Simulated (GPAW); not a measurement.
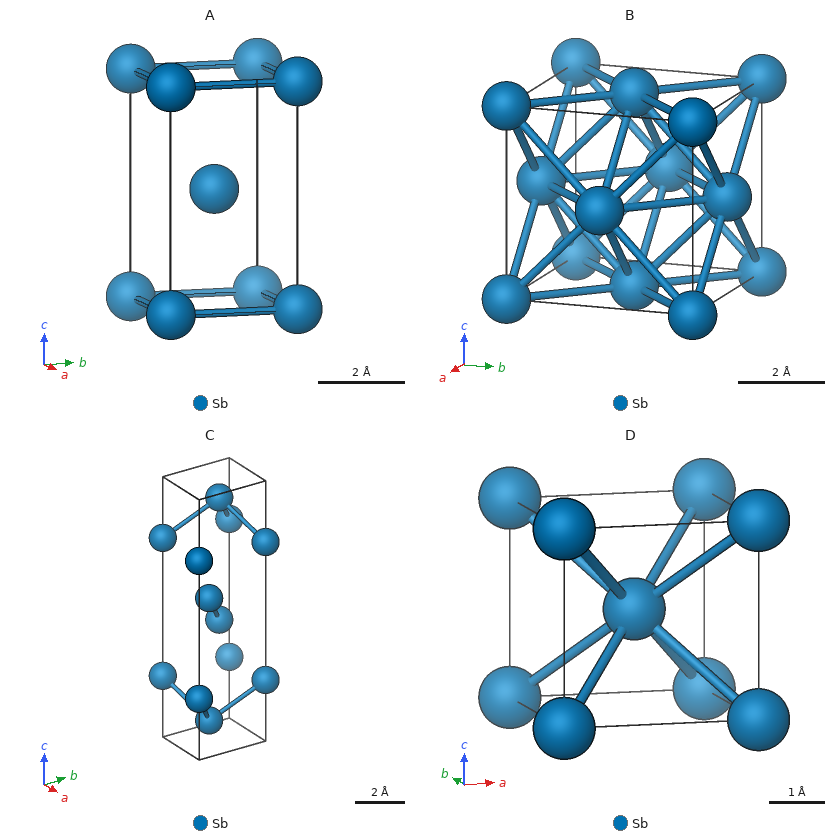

Four structures of Sb, each relaxed (cell and atoms) at zero pressure; conventional cells in solid outline, small ones repeated, each panel with its own scale. Alike in all runs: GPAW 26.7.0; functional PBEsol; dispersion D3; potentials PAW data sets generated in the run's folder for this functional; cutoff 600 eV; occupations fermi-dirac, width 0.05 eV; no spin polarisation; no spin-orbit coupling.

**Name the structure in each panel.**

A: 2 atoms a cell on a body-centred tetragonal lattice, I4/mmm; B: face-centred cubic (Cu type), Fm-3m; C: α-arsenic (A7) type, R-3m; D: body-centred cubic (W type), Im-3m.

**Which of these is lowest in energy, and how far above it do the others lie?**

C, then D (+215 meV/atom), A (+257 meV/atom) and B (+283 meV/atom), static energies at zero smearing.

**Could pressure favour another of these structures?**

D is denser (25.5 against 29.4 Å³/atom), so pressure favours it. Setting PΔV equal to ΔE at fixed volumes gives a first estimate of 8.9 GPa for the crossing; compression of both forms, other phases and heat would move it.

**Collect the results in a table.**

| panel | space group | E − E(lowest) (meV/atom) | volume (Å³/atom) |
| --- | --- | --- | --- |
| C | R-3m | 0 | 29.4 |
| D | Im-3m | 215 | 25.5 |
| A | I4/mmm | 257 | 25.9 |
| B | Fm-3m | 283 | 25.3 |

The starts are database entries or structure types tried for this composition, and the most stable form need not be among them.

Caveat: the grids may change between steps.

Cost: 4 timed runs behind this (PBEsol+D3 cell relaxation) took 30 s to 4.2 min of wall time each, on one thread of various Arm Neoverse processors. The hosts were shared with other jobs.
